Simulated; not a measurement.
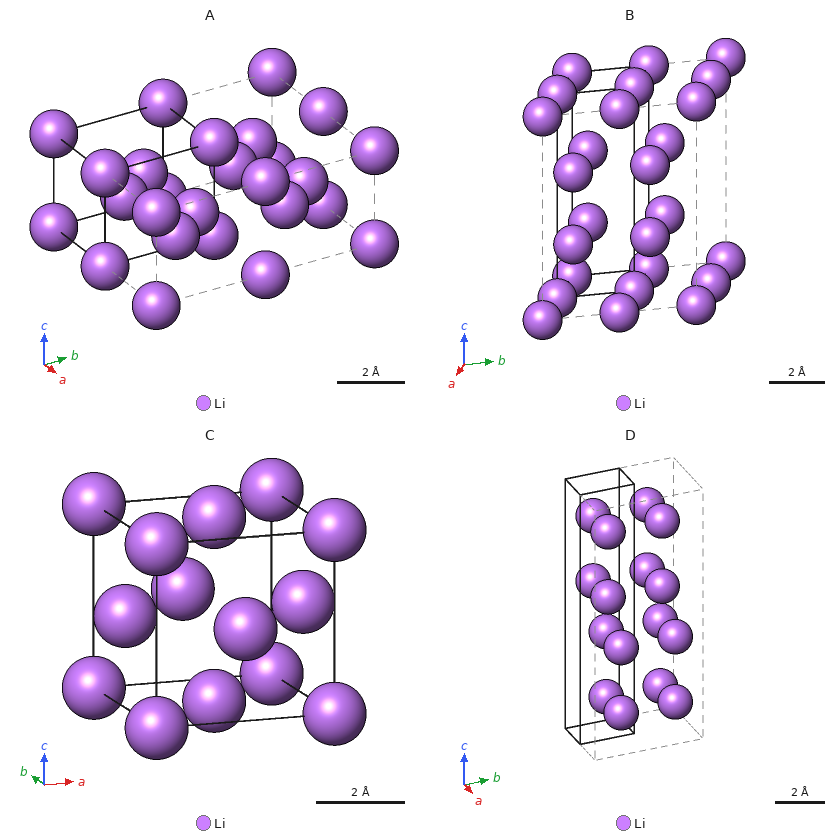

Four structures of Li, each relaxed to rest (conventional cells in solid outline, small ones repeated, each panel with its own scale). Method: DFT PBE, scalar-relativistic, plane waves, PAW, without spin polarisation.

Give the type and space group of each panel.

A: ω phase (AlB₂-like), P6/mmm; B: 3 atoms a cell on a primitive hexagonal lattice, P-6m2; C: face-centred cubic (Cu type), Fm-3m; D: 4 atoms a cell on a primitive hexagonal lattice, P6_3/mmc.

Which of these is lowest in energy, and how far above it do the others lie?

C, then A (+14 meV/atom), B (+25 meV/atom) and D (+36 meV/atom), energies at zero smearing.

Collect the results in a table.

| panel | structure | E − E(lowest) (meV/atom) | volume (Å³/atom) | gap (eV) |
| --- | --- | --- | --- | --- |
| C | Fm-3m | 0 | 20.2 | metal |
| A | P6/mmm | 14 | 20.3 | metal |
| B | P-6m2 | 25 | 20.3 | metal |
| D | P6_3/mmc | 36 | 20.4 | metal |

Some of these may be structure types tried for this composition rather than known phases, and the most stable form need not be among them. Gaps are taken on the k-mesh, the band path or extra points of each run.

Wall times: PBE cell relaxation (2 runs, 3 to 4 atoms), 20 to 22 s each on one thread; PBE single point (2 runs), 20 s to 3.8 min each on 1 to 2 threads. They ran on Arm Neoverse V2 (where recorded). Each time covers all that its run computed. Some hosts were shared, and the program was a development build.
